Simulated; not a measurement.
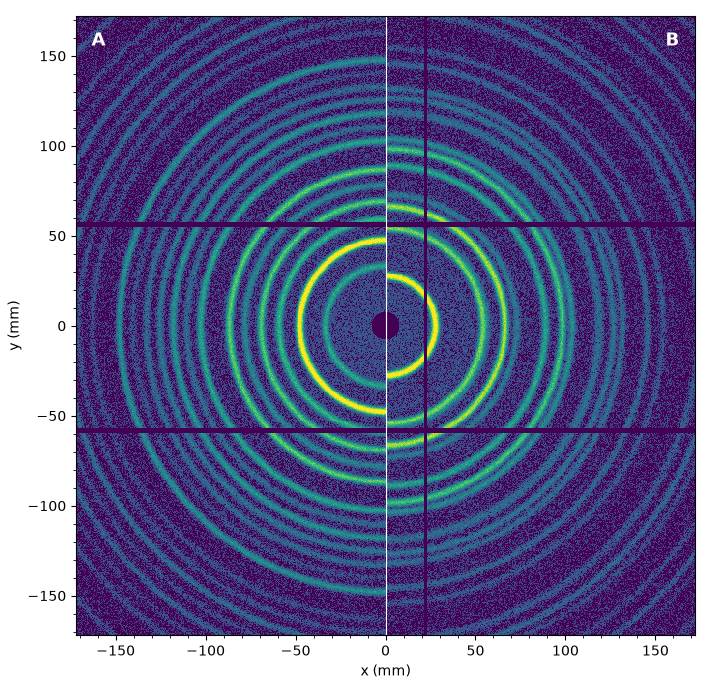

Simulated X-ray powder rings on a flat area detector normal to the beam: λ = 0.7107 Å, sample-to-detector distance 190 mm, axes in mm from the beam centre, for a fine-grained powder without texture. Kinematic intensities with B = 1.0 Å² for all atoms, without absorption; brightness goes as intensity to the power 0.4, clipped at the top, with counting noise. Reflections closer than the ring width show as one ring. The left and right halves show two different samples, each scaled to its strongest ring.

Structure 1:
```cif
data_structure
_symmetry_space_group_name_H-M 'Pm-3m'
_symmetry_Int_Tables_number 221
_cell_length_a 4.0960
_cell_length_b 4.0960
_cell_length_c 4.0960
_cell_angle_alpha 90.000
_cell_angle_beta 90.000
_cell_angle_gamma 90.000
_cell_volume 68.72
loop_
_atom_site_label
_atom_site_type_symbol
_atom_site_symmetry_multiplicity
_atom_site_Wyckoff_symbol
_atom_site_fract_x
_atom_site_fract_y
_atom_site_fract_z
_atom_site_occupancy
Ti1 Ti 1 a 0.00000 0.00000 0.00000 1
O1 O 3 d 0.50000 0.00000 0.00000 1
La1 La 1 b 0.50000 0.50000 0.50000 1
```

Structure 2:
Space group Fd-3m:1 (No. 227). a = 8.498 Å, b = 8.498 Å, c = 8.498 Å, α = 90.00°, β = 90.00°, γ = 90.00°
| atom | site | symmetry | x | y | z |
| --- | --- | --- | --- | --- | --- |
| Li | 8b | -43m | 0.5000 | 0.0000 | 0.0000 |
| Ti | 16c | .-3m | 0.1250 | 0.6250 | 0.6250 |
| O | 32e | .3m | 0.3889 | 0.3889 | 0.8889 |

Origins: 1, the end point of a relaxation (final pressure about -25 GPa) with the program, DFT, PAW plane waves, lda; the starting structure was generated, so it need not be a known form of this composition; 2, coordinates from a relaxation (final pressure about -5.3 GPa) with DFT, PAW plane waves, r2scan.

Q: Which structure gives which half?

A: Half A is structure 1 (LaTiO3): 100 at 33.3 mm (d = 4.10 Å), 110 at 47.7 mm (d = 2.90 Å), 111 at 59.1 mm (d = 2.36 Å), 200 at 69.1 mm (d = 2.05 Å).
Half B is structure 2 (LiTi2O4): 111 at 27.7 mm (d = 4.91 Å), 311 + 222 at 54.6 mm (d = 2.56 + 2.45 Å), 400 at 66.4 mm (d = 2.12 Å), 331 at 73.0 mm (d = 1.950 Å).

Of two timed runs behind this (inputs of 5 to 14 atoms), the shorter took 22 s of wall time and the longer 2 min, on 2 threads of Arm Neoverse V1 (where recorded). Launch command of the longer: `dft run input.yaml --threads 2 --pin off --max-ram 3584MiB --backend cpu --events-out ev --progress --plain --runs-dir out`. Some hosts were shared, and the program was a development build.
